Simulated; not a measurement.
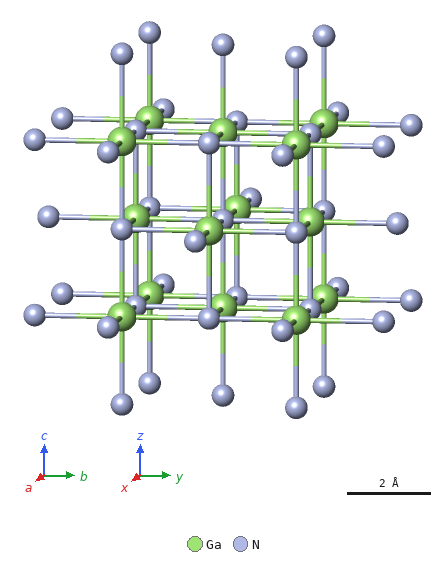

Solid GaN (Fm-3m): the cell is strained along y alone, with the atoms kept at their fractional coordinates. x, y and z are the Cartesian axes of the input. The picture shows the reference cell. A ball-and-stick model of the conventional cell (4 times the calculation's cell), seen along the a axis, with a slight tilt. Lengths and directions refer to the drawn axes.

The calculation used DFT PBEsol, scalar-relativistic, plane waves, PAW. Settings: plane-wave cutoff 420 eV; k-point mesh 14 × 14 × 14; occupations gaussian; smearing width 0.03 eV; no spin polarisation. Energies (free energies at the smearing named) are counted from the cell as listed in its source, which wasn't relaxed.

```
Ga N
1.0
     0.00000    2.13524    2.13524
     2.13524    0.00000    2.13524
     2.13524    2.13524    0.00000
Ga N
1 1
Direct
  0.00000 0.00000 0.00000
  0.50000 0.50000 0.50000
```

Give the energy at each point (the strain: −0.0600, −0.0450, −0.0300, −0.0150, 0.0000, 0.0150, 0.0300, 0.0450, 0.0525, 0.0600).

```csv
strain,E − E(ref) (meV/atom)
−0.0600,13.2
−0.0450,0.7
−0.0300,−5.0
−0.0150,−4.9
0.0000,0.0
0.0150,8.9
0.0300,21.1
0.0450,35.9
0.0525,44.2
0.0600,53.0
```

The lowest computed point lies at the strain −0.03 (−5.0 meV/atom). At the ends of the scan the energy is 13.2 meV/atom (−0.06) and 53.0 meV/atom (0.06). The unrelaxed reference is under a pressure of −7.7 GPa, which tilts the curve. The distortion takes the space group from Fm-3m to I4/mmm. At the strain −0.06 the cell of the drawing goes b 4.270 → 4.014 Å. The band gap on the mesh, 0.33 eV in the reference, closes at 0.045, 0.0525, 0.06.

The computed profile:

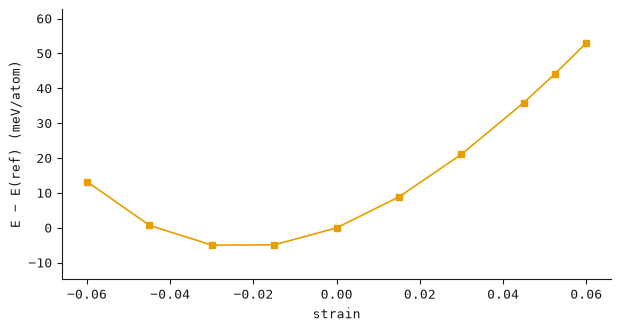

Cost: 10 of the runs behind this (PBEsol single point; inputs of 2 atoms) needed 1.4 to 2.2 s of wall time each (median 1.9 s), on one thread (processor not recorded). Launch command: `dft run input.yaml --threads 1 --pin off --max-ram 1228MiB --backend cpu --events-out ev --progress --plain --runs-dir out`. The program was a development build.
